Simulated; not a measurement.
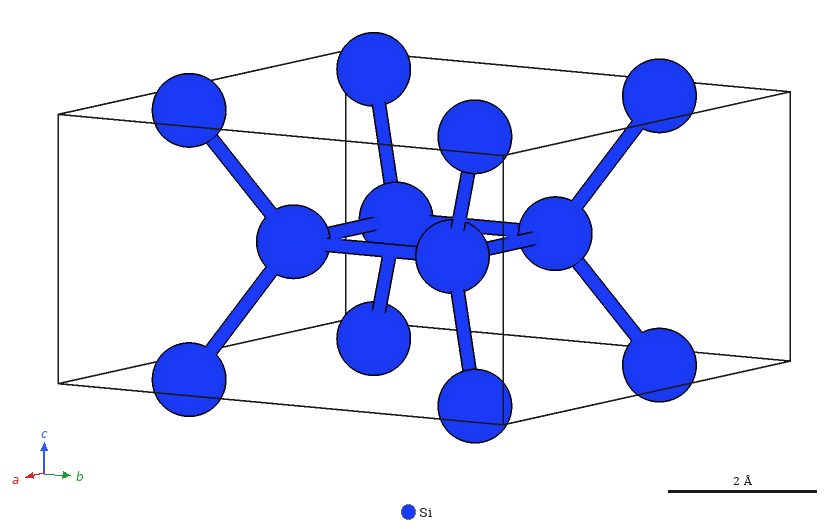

Crystal structure, ball-and-stick style, seen from a general direction. Thin lines show the conventional unit cell, with boundary atoms drawn in all their periodic places.

The element is silicon. The atoms follow space group I4/mmm (No. 139); the Bravais lattice is body-centred tetragonal. The cell holds eight atoms. Within bonding distance, the neighbour counts come to Si 4.

The cell started as a structure listed in the Materials Project. The cell was then strained or its atoms displaced on purpose. The program was used for an electronic-structure calculation on it.

At this level of theory the cell isn't at rest (stretched, at -8 GPa), so its distances can differ from those at equilibrium, the more so the softer the solid.

The LDA single point behind this (4 atoms in its input) took 9.1 s (wall time) on one thread of Intel Xeon Platinum 8259CL (Skylake/Cascade Lake), with a peak memory of 0.41 GiB. The host was shared, and the program was a development build.
